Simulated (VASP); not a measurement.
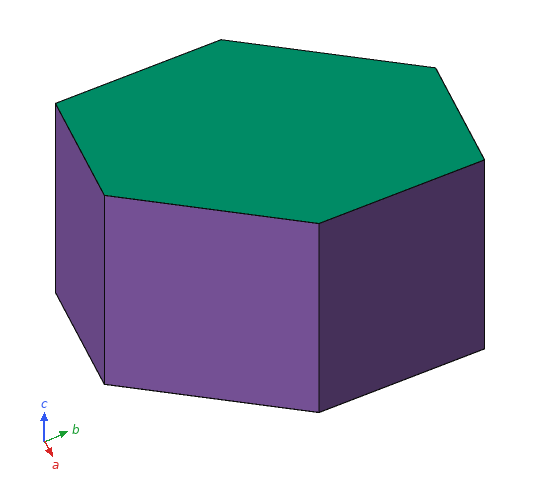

BFDH (Bravais–Friedel–Donnay–Harker) growth shape, computed from the cell and space group alone: each face lies at a distance from the centre proportional to 1/d(hkl), with d taken for the first order that the space group does not extinguish. It ignores bonding, solvent and kinetics. Faces of one form share a colour. Cell of HfS₂: space group P-3m1 (No. 164), a = 3.611 Å, b = 3.611 Å, c = 5.856 Å, α = 90.00°, β = 90.00°, γ = 120.00°. Origin: the geometry relaxed with VASP, VASP Kohn-Sham DFT of a periodic cell, PBE with D4, VASP PAW PBE potentials, recommended. Forms under 0.4 % of the area are left out.

Question: Which form is which colour?

Answer: purple: {100} (d = 3.13 Å, 52 % of the area); teal: {001} (d = 5.86 Å, 48 % of the area).

Timing: the PBE+D4 cell relaxation behind this (3 atoms in its input) needed 2 min on one MPI rank of Intel Xeon 6975P-C (Granite Rapids). Command: `mpirun -np 1 vasp_std > vasp.out`. The host was shared with other jobs, which can slow a run.
